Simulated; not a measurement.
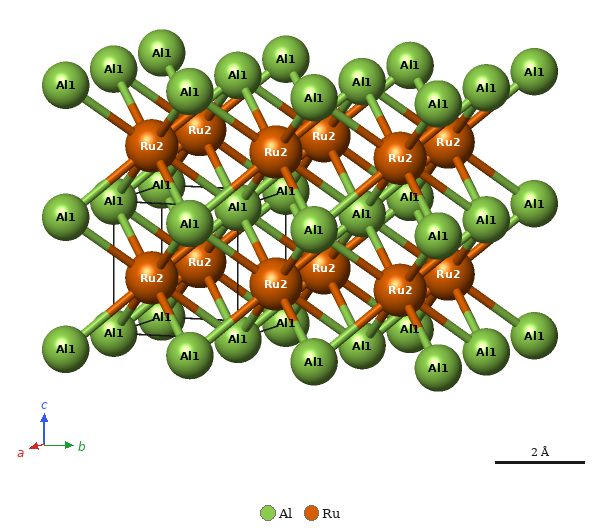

Fig. 1: The input geometry of the first run (ball-and-stick view of the cell of the calculation, repeated 2 × 3 × 2, seen slightly off an axis; atoms are numbered from 1 in the order of the input). Near neighbours in the crystal (not all of them lie inside the picture): Al has 8 Ru at 2.59 to 2.61 Å; Ru has 8 Al at 2.59 to 2.61 Å.

**Two runs on AlRu**

System: AlRu (P4mm, 2 atoms in the cell).
Method of the first run: DFT PBE, scalar-relativistic, plane waves, PAW, no spin polarisation.

The structure derives from an entry of the Crystallography Open Database. Text and figures count atoms from 1; the logs count them from 0 in places.

## Input, the first run
```yaml
crystal:
  lattice:
    - [3.0040847246, 0.0, 0.0]
    - [0.0, 3.0040847246, 0.0]
    - [0.0, 0.0, 3.0040847246]
  atoms:
    - { symbol: Al, position: [0.0, 0.0, 0.0] }
    - { symbol: Ru, position: [0.5, 0.5, 0.5041610012] }
basis:
  ecutwfc: 420
kpoints:
  mp_grid: { grid: [20, 20, 20] }
hamiltonian:
  xc: pbe
scf:
  occupations: { method: gaussian, width: 0.15 }
output:
  forces: true
  stress: true
  eigenvalues: true
```

Launched with:
```bash
dft run input.yaml --threads 1 --pin off --max-ram 2560MiB --backend cpu --events-out ev --progress --plain --runs-dir out
```

Hardware: 1 thread of Arm Neoverse V2, 128 GiB of memory available, shared host.

## Output, shortened to warnings, some set-up lines, iterations and results (the first run)
```
Basis set: ecut = 420 eV, 515 PW (Γ), exchange–correlation on 48×48×48 points (8 copies of the dense FFT grid, shifted against one another)
Symmetry: 8 space group operations
k-points: 726 of 8000 (time reversal used)
Initial density: superposition of atomic densities (neutral atoms: chi_scale 0, normalization atom), corrected by the library's trained network
[...]
SCF iter   1: F=—  HF=-6417.476159 eV  |F-HF|=—  |Δ(HF+E_count)|=         —  Δρ=3.75e-3  dr2=3.94e-3  ethr=1.77e-3  ⟨swp⟩=5.0  Hψ=48999  notcnv=0
SCF iter   2: F=—  HF=-6417.475801 eV  |F-HF|=—  |Δ(HF+E_count)|=   3.57e-4  Δρ=2.27e-3  dr2=1.68e-3  ethr=2.08e-5  ⟨swp⟩=2.1  Hψ=17161  notcnv=0
SCF iter   3: F=—  HF=-6417.475495 eV  |F-HF|=—  |Δ(HF+E_count)|=   3.07e-4  Δρ=2.76e-4  dr2=1.45e-5  ethr=8.85e-6  ⟨swp⟩=2.1  Hψ=12849  notcnv=0
SCF iter   4: F=—  HF=-6417.475474 eV  |F-HF|=—  |Δ(HF+E_count)|=   2.13e-5  Δρ=8.59e-5  dr2=1.01e-6  ethr=7.63e-8  ⟨swp⟩=2.1  Hψ=13603  notcnv=0
SCF iter   5: F=-6417.475474 eV  HF=-6417.475474 eV  |F-HF|=1.28e-8  |Δ(HF+E_count)|=   3.11e-8  Δρ=1.33e-5  dr2=2.24e-8  ethr=5.30e-9  ⟨swp⟩=2.4  Hψ=16939  notcnv=0
SCF iter   6: F=-6417.475474 eV  HF=-6417.475474 eV  |F-HF|=2.19e-9  |Δ(HF+E_count)|=   4.46e-9  Δρ=3.94e-6  dr2=3.12e-9  ethr=1.18e-10  ⟨swp⟩=3.0  Hψ=37126  notcnv=0
SCF 1 converged in 6 iterations: F = -6417.475474 eV  dr2 = 3.12e-9
SCF converged after 6 iterations
Free energy (F): -6417.475474 eV
Harris-Foulkes:  -6417.475474 eV  (|F-HF|=2.19e-9)
Internal energy: -6417.456399 eV  (E = F + TS)
E sigma→0 (E₀):  -6417.465936 eV
Entropy (-TS):   -0.019074 eV (-9.537 meV/atom)
Fermi energy:    15.868905 eV
--- Per-component energies (eV) ---
  E_band       = -123.992715
  E_kinetic    = 542.615742
  E_local      = -1809.950236  (includes V_loc(G=0)·N_el)
  E_nonlocal   = 354.546361
  E_hartree    = 643.007095
  E_xc         = -231.984597
  E_vxc        = -270.405766  (∫ρ·V_xc dr)
  E_paw        = -3929.165482  (= ΣΔE_a)
  E_vpaw       = -226.813447  (= ΣTr[D̂ρ^β])
  E_aug_tail   = -0.000170  (compensation charges beyond the density's cutoff)
  E_ewald      = -1986.525112
  E_smearing   = -0.019074  (= −TS)
  E_closure    = -0.000000  (closes the sum)
  Σ components = -6417.475474   (vs F -6417.475474, Δ=0.00e0)
--- Forces (eV/Å), atoms counted from 1 ---
  atom   1  Al    -0.00000000     0.00000000     0.09263148
  atom   2  Ru     0.00000000     0.00000000    -0.09270698
  max |Σ_I F_I| component: 7.55e-5 eV/Å
--- Stress (GPa, compression-positive) ---
        0.007518       0.000000       0.000000
        0.000000       0.007518       0.000000
        0.000000       0.000000      -0.003976
  P = ⅓ Tr σ = 0.0037 GPa (0.037 kbar)
```

The input of the second run differs as follows (lines with − go, lines with + come):
```diff
+  hubbard: { sites: [{ species: Ru, l: d, u_eff: 8.0 }], double_counting: amf }
+  mixing: { preconditioner: kerker_dos }
```

How does the second run compare with the first run?

The total energies belong to different models, so their difference says nothing on which is more stable or more accurate. The pressure goes from 0.00 to 5.81 GPa. The SCF takes 8 iterations against 6. On the same kind of shared host the second run took about 1.6 times as long. The two runs start from different initial densities, which also moves the count.

## Output, shortened to warnings, some set-up lines, iterations and results (the second run)
```
Basis set: ecut = 420 eV, 515 PW (Γ), exchange–correlation on 48×48×48 points (8 copies of the dense FFT grid, shifted against one another)
Symmetry: 8 space group operations
k-points: 726 of 8000 (time reversal used)
Initial density: superposition of atomic densities (chi_scale 0.1, normalization cell, long waves kept (reshape's long-wave potential 0.00 eV rms))
[...]
SCF iter   1: F=—  HF=-6418.374048 eV  |F-HF|=—  |Δ(HF+E_count)|=         —  Δρ=1.12e-1  dr2=4.02e0  ethr=3.10e-3  ⟨swp⟩=5.0  Hψ=47528  notcnv=0
SCF iter   2: F=—  HF=-6417.655282 eV  |F-HF|=—  |Δ(HF+E_count)|=   7.19e-1  Δρ=4.32e-2  dr2=3.69e-1  ethr=3.10e-3  ⟨swp⟩=2.7  Hψ=25071  notcnv=0  defer=72
SCF iter   3: F=—  HF=-6417.764251 eV  |F-HF|=—  |Δ(HF+E_count)|=   1.09e-1  Δρ=2.62e-2  dr2=6.45e-2  ethr=1.94e-3  ⟨swp⟩=2.0  Hψ=16235  notcnv=0  defer=72
SCF iter   4: F=—  HF=-6417.945478 eV  |F-HF|=—  |Δ(HF+E_count)|=   1.81e-1  Δρ=1.21e-2  dr2=2.37e-2  ethr=3.39e-4  ⟨swp⟩=2.5  Hψ=20423  notcnv=0  defer=82
SCF iter   5: F=—  HF=-6417.959715 eV  |F-HF|=—  |Δ(HF+E_count)|=   1.42e-2  Δρ=1.25e-3  dr2=5.74e-4  ethr=1.24e-4  ⟨swp⟩=2.1  Hψ=17469  notcnv=0  defer=81
SCF iter   6: F=—  HF=-6417.959730 eV  |F-HF|=—  |Δ(HF+E_count)|=   1.42e-5  Δρ=2.52e-4  dr2=1.16e-5  ethr=3.02e-6  ⟨swp⟩=2.0  Hψ=13725  notcnv=0  defer=74
SCF iter   7: F=—  HF=-6417.959734 eV  |F-HF|=—  |Δ(HF+E_count)|=   4.36e-6  Δρ=7.66e-5  dr2=1.38e-6  ethr=6.08e-8  ⟨swp⟩=1.6  Hψ=12626  notcnv=0  defer=74
SCF iter   8: F=-6417.959734 eV  HF=-6417.959734 eV  |F-HF|=2.95e-9  |Δ(HF+E_count)|=   4.41e-8  Δρ=1.04e-5  dr2=2.01e-8  ethr=5.26e-10  ⟨swp⟩=3.8  Hψ=40107  notcnv=0
SCF 1 converged in 8 iterations: F = -6417.959734 eV  dr2 = 2.01e-8
SCF converged after 8 iterations
Free energy (F): -6417.959734 eV
Harris-Foulkes:  -6417.959734 eV  (|F-HF|=2.95e-9)
Internal energy: -6417.949577 eV  (E = F + TS)
E sigma→0 (E₀):  -6417.954656 eV
Entropy (-TS):   -0.010157 eV (-5.078 meV/atom)
Fermi energy:    15.938757 eV
--- Per-component energies (eV) ---
  E_band       = -125.579223
  E_kinetic    = 543.138762
  E_local      = -1810.103599  (includes V_loc(G=0)·N_el)
  E_nonlocal   = 355.004850
  E_hartree    = 643.111986
  E_xc         = -232.068510
  E_vxc        = -270.506587  (∫ρ·V_xc dr)
  E_hubbard    = -1.136097  (on-site DFT+U / exact-exchange correction)
  E_vhub       = -2.272052  (the Hubbard potential's part of the band-sum identity)
  E_paw        = -3929.371686  (= ΣΔE_a)
  E_vpaw       = -227.068377  (= ΣTr[D̂ρ^β])
  E_aug_tail   = -0.000171  (compensation charges beyond the density's cutoff)
  E_ewald      = -1986.525112
  E_smearing   = -0.010157  (= −TS)
  E_closure    = -0.000000  (closes the sum)
  Σ components = -6417.959734   (vs F -6417.959734, Δ=0.00e0)
DFT+U double counting: amf (around mean field; hamiltonian.hubbard.double_counting)
--- Forces (eV/Å), atoms counted from 1 ---
  atom   1  Al    -0.00000000     0.00000000     0.08839706
  atom   2  Ru    -0.00000000     0.00000000    -0.08839957
  max |Σ_I F_I| component: 2.51e-6 eV/Å
--- Stress (GPa, compression-positive) ---
        5.809930       0.000000       0.000000
        0.000000       5.809930       0.000000
        0.000000       0.000000       5.801227
  P = ⅓ Tr σ = 5.8070 GPa (58.070 kbar)
Occupation matrices written to [file]
```

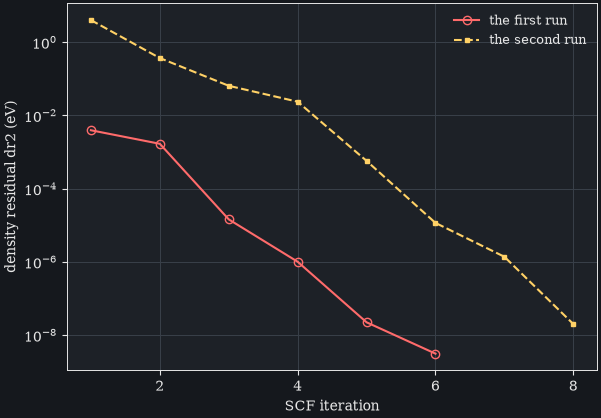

Fig. 2: Convergence of the two runs: density residual dr2 against the SCF iteration. The first run takes 6 iterations in all, and the second run takes 8.

## The two runs side by side

```csv
quantity,the first run,the second run
outcome,converged,converged
free energy per atom (eV),−3208.7377,−3208.9799
"energy per atom, smearing taken to zero (eV)",−3208.7330,−3208.9773
gap on the mesh (eV),0.00,0.00
pressure (GPa),0.00,5.81
largest force (eV/Å),0.093,0.088
SCF iterations,6,8
irreducible k-points,726,726
plane waves at Γ,515,515
wall time (shared host),21 s,33 s
```

For the second run: The cell is under a pressure of 5.8 GPa at this level, so it is not at its volume of zero pressure.
